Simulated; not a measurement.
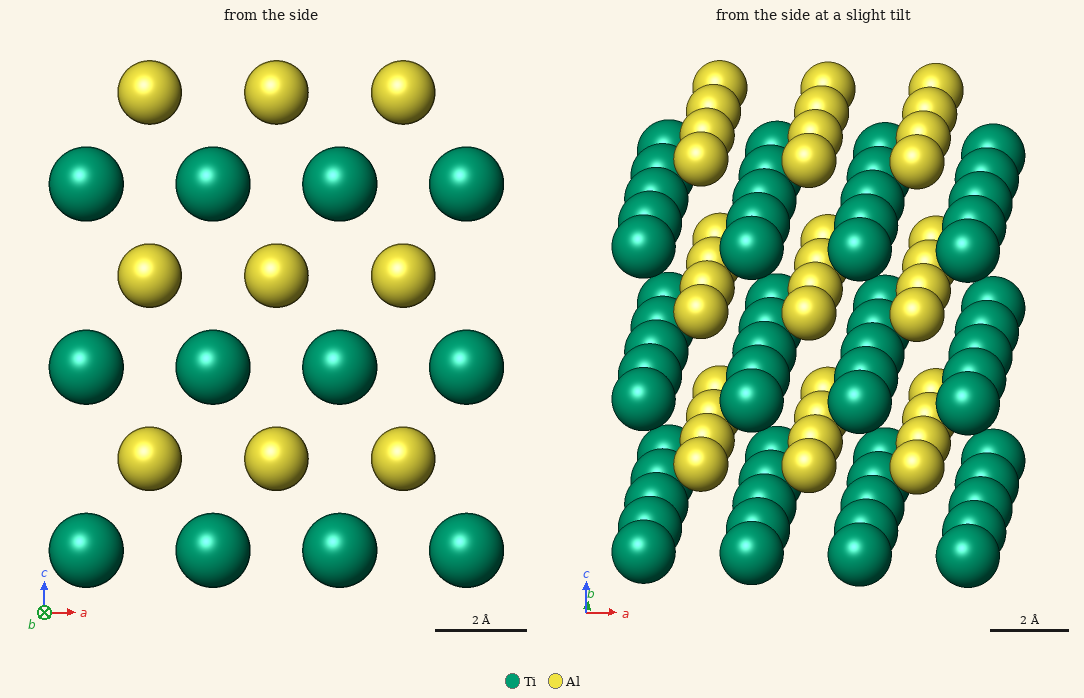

A spheres-only picture of a periodic slab, seen from the side and from the side at a slight tilt. The surface normal points up in side views; the vacuum is left out. 3×4 cells are drawn in the plane, with atoms at the edges repeated.

The cell holds 3 Ti, 3 Al.

Are the two faces alike, and what ends them?

Answer. The top face ends in Al, the bottom face in Ti. The faces differ, so the slab can carry a dipole.

What height do the atoms span?

Answer. About 10 Å from the lowest to the highest atom.

How are the atomic planes stacked?

Answer. Six planes: Al / Ti / Al / Ti / Al / Ti.

The cell started as a structure as deposited in the Crystallography Open Database. The crystal was then opened or pressed together across a cut. It went into a calculation with the program.

The PBEsol single point behind this (6 atoms in its input) took 19 s (wall time) on 2 threads of Intel Xeon 6975P-C (Granite Rapids), with a peak memory of 0.85 GiB. The host was shared, and the program was a development build.
